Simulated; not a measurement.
# Geometry relaxation of Ru (part 1 of 2)

- system: Ru (slab, 5 atoms in the cell)
- method: DFT PBE, scalar-relativistic, plane waves, PAW, PAW set soft_1, no spin polarisation

The structure derives from an entry of the Crystallography Open Database. The input holds or restrains some coordinates.

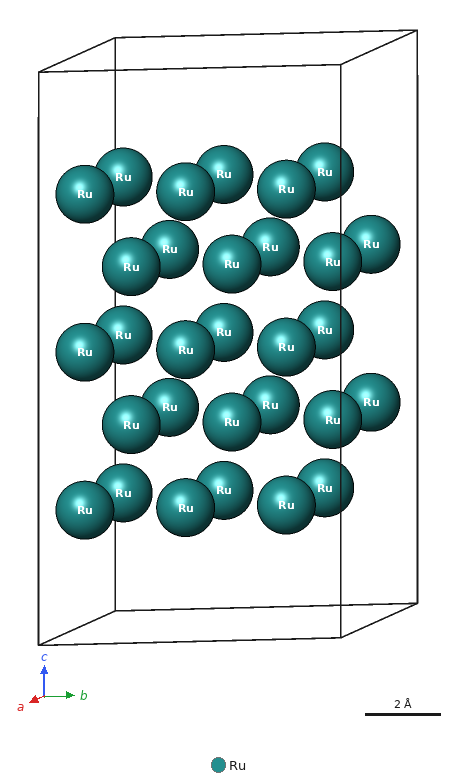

*The input geometry (spheres-only view of the 2 × 3 repeat of the cell, with the vacuum cut short, seen slightly off an axis). An atom can appear more than once, as a periodic image.*

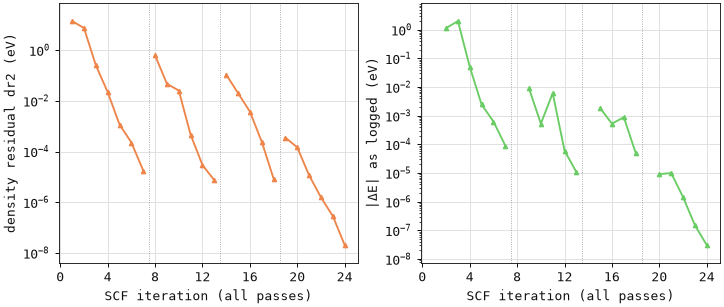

*Convergence of the self-consistent field: density residual dr2 and size of the energy change against the SCF iteration. The dotted lines part the SCF passes of the relaxation: geometry steps, rejected trials and re-solves on a re-selected basis.*

The passes take 7, 6, 5 and 6 iterations.

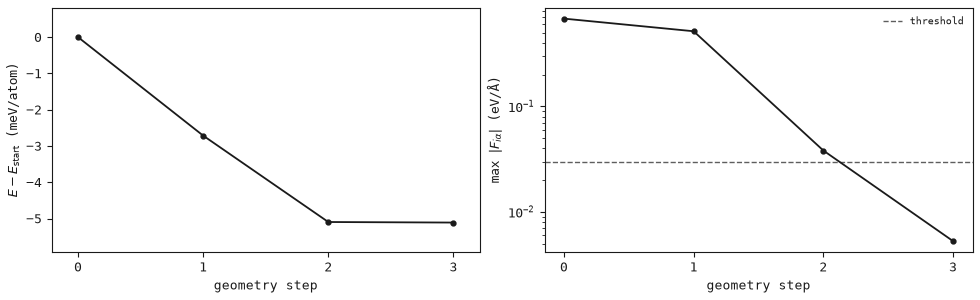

*Progress of the restrained relaxation, step by step (the first geometry is step 0 here and step 1 in the log).*

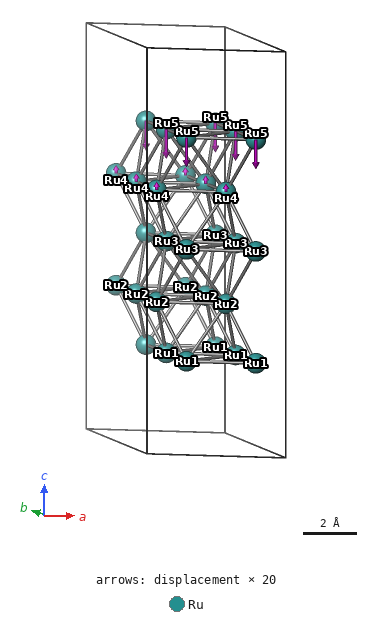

*The starting structure with the displacements as pink arrows, magnified 20 times (ball-and-stick view of the 2 × 3 repeat of the cell, with the vacuum cut short, seen slightly off an axis).*

The atom that moves furthest is Ru5 (0.057 Å). The cell doesn't change. Among the contacts that change: Ru4–Ru5 2.661 → 2.602 Å, Ru3–Ru4 2.661 → 2.674 Å. The energy falls by 5.1 meV per atom in 3 geometry steps. Largest force component left free by the constraints: 0.68 eV/Å at the start, 0.0053 eV/Å at the end. (Atoms are counted from 1 in the order of the input.)

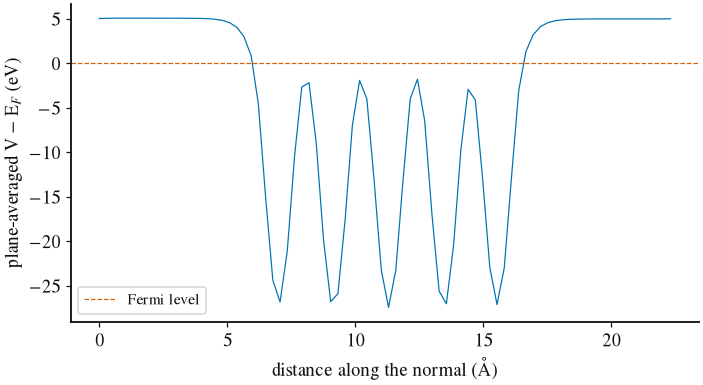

*Plane average of the electrostatic potential energy of an electron across the cell, from the Fermi level.*

The vacuum level lies 4.98 eV above the Fermi level on the upper side and 5.06 eV on the lower.

The input that produced these results follows, with the program's output.

### Input
```yaml
crystal:
  lattice:
    - [2.7197977465, 0.0, 0.0]
    - [-1.3598988732, 2.3554139416, 0.0]
    - [0.0, 0.0, 22.593319529]
  atoms:
    - { symbol: Ru, position: [0.6666666667, 0.3333333333, 0.3098260966] }
    - { symbol: Ru, position: [0.3333333333, 0.6666666667, 0.4049130483] }
    - { symbol: Ru, position: [0.6666666667, 0.3333333333, 0.5] }
    - { symbol: Ru, position: [0.3333333333, 0.6666666667, 0.5950869517] }
    - { symbol: Ru, position: [0.6666666667, 0.3333333333, 0.6901739034] }
basis:
  ecutwfc: 420
kpoints:
  mp_grid: { grid: [12, 12, 1] }
hamiltonian:
  xc: pbe
  pseudopotentials: { kind: paw, paw: { folder: soft_1 } }
scf:
  occupations: { method: gaussian, width: 0.1 }
output:
  forces: true
  eigenvalues: true
relax:
  adjacent_minimum: "off"
  f_tol: 0.03
  max_steps: 50
  constraints: [{ sites: [0, 1] }]
efield:
  axis: 3
  dipole_correction: true
  ramp_width: 0.04
```

Run as:
```bash
dft run input.yaml --threads 2 --pin off --max-ram 6144MiB --backend cpu --events-out ev --progress --plain --runs-dir out
```

### Output
```
Engine: dft, aarch64-unknown-linux-gnu
Pseudopotentials: kind: paw
Pseudopotential: Ru, paw, valence charge 16, recommended cutoff 420 eV (normal), [file]
Functional definition: PBE
  parameter kappa = 0.804
  parameter beta = 0.06672455060314922
  exchange = pbe_x(kappa = kappa, mu = beta*pi^2/3)
  correlation = pbe_c(beta = beta)
Crystal: 5 atoms, lattice volume = 144.738 Å³
Basis set: ecut = 420 eV, 2841 PW (Γ), exchange–correlation on 40×40×320 points (8 copies of the dense FFT grid, shifted against one another)
Bands: 48, of which v1, the nominal top of the filled ones, is band 40 counted from 1 (39 counted from 0)
Symmetry: 6 space group operations
k-points: 19 of 144 (time reversal used)
Non-local potential: Ru, projectors of the file, l = 0: 3, l = 1: 2, l = 2: 2, l = 3: 1
PAW form: soft (Blöchl's): semilocal exchange-correlation on the pseudo side does not see the compensation charge
PAW one-centre angular grid: Ru, 590 points (default); XC on 64 Gauss nodes
Initial density: superposition of atomic densities (neutral atoms: chi_scale 0, normalization atom)
Initial wavefunctions: pseudopotential atomic-orbital guess
Functional: x = pbe(κ = 0.804, μ = 0.2195149727645171), c = pbe(β = 0.06672455060314922)
SCF iter   1: F=—  HF=-29394.722474 eV  |F-HF|=—  |Δ(HF+E_count)|=         —  Δρ=8.05e-2  dr2=1.40e1  ethr=3.10e-3  p=0.000 e·Å  D=6.12e-14 V/Å  ΔV_dip=-0.00 eV  dr2_dipole=1.69e-5  V_vac-E_F(+/−)=5.87/5.87 eV  ⟨swp⟩=7.7  Hψ=3793  notcnv=0
efield: sawtooth ramp at fractional position 0.9800 (placed from the atoms, in the widest stretch of the axis that holds none; the zero of the levels goes with the place), width 0.0400; the density the first Hamiltonian is built on has a dipole p = 0.000 e·Å; the dipole correction subtracts the counter field D = 6.12e-14 V/Å, which shifts the + side's vacuum level by -0.00 eV against the − side's; the planar-averaged density in the ramp window peaks in size at 3.5e-6 e/Å³
preconditioner: auto → LDOS  [metal: Δε(μ)=0.051 eV  Ē_g=4.906 eV  σ=0.100 eV  W_gap=0.27  n_scr=16 (ndim 8)  ℏωp=19.5 eV  f_vac=0.463  D(μ)=7.91/eV (n_scr^D=88)  β→1.0]
SCF iter   2: F=—  HF=-29393.579316 eV  |F-HF|=—  |Δ(HF+E_count)|=    1.14e0  Δρ=7.08e-2  dr2=7.43e0  ethr=3.10e-3  p=0.000 e·Å  D=2.11e-4 V/Å  ΔV_dip=-0.00 eV  dr2_dipole=5.92e-5  V_vac-E_F(+/−)=5.18/5.19 eV  ⟨swp⟩=3.5  Hψ=2456  notcnv=0  defer=34
SCF iter   3: F=—  HF=-29391.566137 eV  |F-HF|=—  |Δ(HF+E_count)|=    2.01e0  Δρ=9.64e-3  dr2=2.54e-1  ethr=3.10e-3  p=0.000 e·Å  D=4.64e-5 V/Å  ΔV_dip=-0.00 eV  dr2_dipole=8.65e-7  V_vac-E_F(+/−)=5.32/5.32 eV  ⟨swp⟩=3.0  Hψ=2031  notcnv=0  defer=35
SCF iter   4: F=—  HF=-29391.515252 eV  |F-HF|=—  |Δ(HF+E_count)|=   5.09e-2  Δρ=2.90e-3  dr2=2.20e-2  ethr=3.17e-4  p=0.000 e·Å  D=7.52e-5 V/Å  ΔV_dip=-0.00 eV  dr2_dipole=1.77e-6  V_vac-E_F(+/−)=5.14/5.15 eV  ⟨swp⟩=3.3  Hψ=1862  notcnv=0  defer=34
SCF iter   5: F=—  HF=-29391.512785 eV  |F-HF|=—  |Δ(HF+E_count)|=   2.47e-3  Δρ=1.03e-3  dr2=1.16e-3  ethr=2.75e-5  p=0.000 e·Å  D=3.61e-5 V/Å  ΔV_dip=-0.00 eV  dr2_dipole=1.77e-7  V_vac-E_F(+/−)=5.12/5.12 eV  ⟨swp⟩=2.7  Hψ=1620  notcnv=0  defer=34
SCF iter   6: F=—  HF=-29391.513414 eV  |F-HF|=—  |Δ(HF+E_count)|=   6.29e-4  Δρ=3.13e-4  dr2=2.27e-4  ethr=1.45e-6  p=0.000 e·Å  D=1.64e-5 V/Å  ΔV_dip=-0.00 eV  dr2_dipole=3.74e-8  V_vac-E_F(+/−)=5.08/5.08 eV  ⟨swp⟩=3.0  Hψ=1710  notcnv=0  defer=34
SCF iter   7: F=-29391.513503 eV  HF=-29391.513505 eV  |F-HF|=2.64e-6  |Δ(HF+E_count)|=   9.09e-5  Δρ=8.87e-5  dr2=1.78e-5  ethr=2.81e-8  p=0.000 e·Å  D=3.97e-6 V/Å  ΔV_dip=-0.00 eV  dr2_dipole=1.32e-10  V_vac-E_F(+/−)=5.06/5.06 eV  ⟨swp⟩=11.1  Hψ=5011  notcnv=0
SCF 1 converged in 7 iterations: F = -29391.513503 eV  dr2 = 1.78e-5
  greatest PAW one-centre occupation: 1.000 electrons in one spin orbital (limit 2), on the Ru atom at site 2 (counted from 0), in its partial waves of l = 0
relax step   1: F+E_penalty+E_count = -29391.51350258 eV  Δ(F+E_penalty+E_count) = +0.000e0 eV  max|allowed force component| = 6.814e-1 eV/Å  Δτ_max = 0.0000 Å  (7 SCF iters, dr2 threshold 2.25e-5 eV, accepted)
Initial density: handed on by an earlier stage of this run
Initial wavefunctions: those handed on with the density
iter 1 solved again at ethr=9.52e-4 eV; its pass at ethr=3.10e-3 eV (dr2=7.62e-1 eV) is discarded
SCF iter   1: F=—  HF=-29391.542779 eV  |F-HF|=—  |Δ(HF+E_count)|=         —  Δρ=7.66e-3  dr2=6.18e-1  ethr=9.52e-4  p=0.000 e·Å  D=2.55e-6 V/Å  ΔV_dip=-0.00 eV  dr2_dipole=3.17e-1  V_vac-E_F(+/−)=5.03/5.03 eV  ⟨swp⟩=1.2  Hψ=3082  notcnv=0  defer=31
efield: sawtooth ramp at fractional position 0.9800 (handed on by an earlier solve), width 0.0400; the density the first Hamiltonian is built on has a dipole p = 0.000 e·Å; the dipole correction subtracts the counter field D = 2.55e-6 V/Å, which shifts the + side's vacuum level by -0.00 eV against the − side's; the planar-averaged density in the ramp window peaks in size at 4.7e-6 e/Å³
eigensolver tolerance schedule: the retry pair's looser diagonalisation over-reported the residual by 0.23 of it (diagonalisation noise at 0.12 of the residual, at the tolerance the schedule requests for it); recorded, not acted on — ethr = c·dr2/N_el stays at c = 1.0e-1
preconditioner: auto → LDOS  [metal: Δε(μ)=0.054 eV  Ē_g=4.576 eV  σ=0.100 eV  W_gap=0.29  n_scr=16 (ndim 8)  ℏωp=19.5 eV  f_vac=0.474  D(μ)=6.47/eV (n_scr^D=62)  β→1.0]
SCF iter   2: F=—  HF=-29391.533799 eV  |F-HF|=—  |Δ(HF+E_count)|=   8.98e-3  Δρ=2.59e-3  dr2=4.69e-2  ethr=7.73e-4  p=0.003 e·Å  D=3.99e-3 V/Å  ΔV_dip=-0.09 eV  dr2_dipole=1.72e-2  V_vac-E_F(+/−)=4.97/5.06 eV  ⟨swp⟩=1.9  Hψ=962  notcnv=0  defer=31
SCF iter   3: F=—  HF=-29391.533267 eV  |F-HF|=—  |Δ(HF+E_count)|=   5.32e-4  Δρ=2.81e-3  dr2=2.55e-2  ethr=5.87e-5  p=0.004 e·Å  D=4.61e-3 V/Å  ΔV_dip=-0.10 eV  dr2_dipole=1.44e-4  V_vac-E_F(+/−)=4.96/5.06 eV  ⟨swp⟩=3.1  Hψ=1985  notcnv=0  defer=31
SCF iter   4: F=—  HF=-29391.527130 eV  |F-HF|=—  |Δ(HF+E_count)|=   6.14e-3  Δρ=3.83e-4  dr2=4.56e-4  ethr=3.18e-5  p=0.004 e·Å  D=4.96e-3 V/Å  ΔV_dip=-0.11 eV  dr2_dipole=3.45e-5  V_vac-E_F(+/−)=4.95/5.06 eV  ⟨swp⟩=2.3  Hψ=1348  notcnv=0  defer=31
SCF iter   5: F=—  HF=-29391.527070 eV  |F-HF|=—  |Δ(HF+E_count)|=   6.01e-5  Δρ=1.19e-4  dr2=2.93e-5  ethr=5.70e-7  p=0.004 e·Å  D=4.97e-3 V/Å  ΔV_dip=-0.11 eV  dr2_dipole=8.63e-7  V_vac-E_F(+/−)=4.94/5.06 eV  ⟨swp⟩=3.1  Hψ=1748  notcnv=0  defer=31
SCF iter   6: F=-29391.527078 eV  HF=-29391.527080 eV  |F-HF|=2.17e-6  |Δ(HF+E_count)|=   1.08e-5  Δρ=4.88e-5  dr2=7.36e-6  ethr=3.63e-8  p=0.004 e·Å  D=5.07e-3 V/Å  ΔV_dip=-0.11 eV  dr2_dipole=5.44e-9  V_vac-E_F(+/−)=4.94/5.06 eV  ⟨swp⟩=11.9  Hψ=4275  notcnv=0
SCF 2 converged in 6 iterations: F = -29391.527078 eV  dr2 = 7.36e-6
  greatest PAW one-centre occupation: 1.000 electrons in one spin orbital (limit 2), on the Ru atom at site 3 (counted from 0), in its partial waves of l = 0
relax step   2: F+E_penalty+E_count = -29391.52707822 eV  Δ(F+E_penalty+E_count) = -1.358e-2 eV  max|allowed force component| = 5.171e-1 eV/Å  Δτ_max = 0.1071 Å  (6 SCF iters, dr2 threshold 2.90e-5 eV, accepted)
```

Run time: a run of the PBE relaxation behind this (5 atoms in its input) took 46 s (wall time) on 2 threads of Arm Neoverse N1, with a peak memory of 0.41 GiB. The host was shared, and the program was a development build.
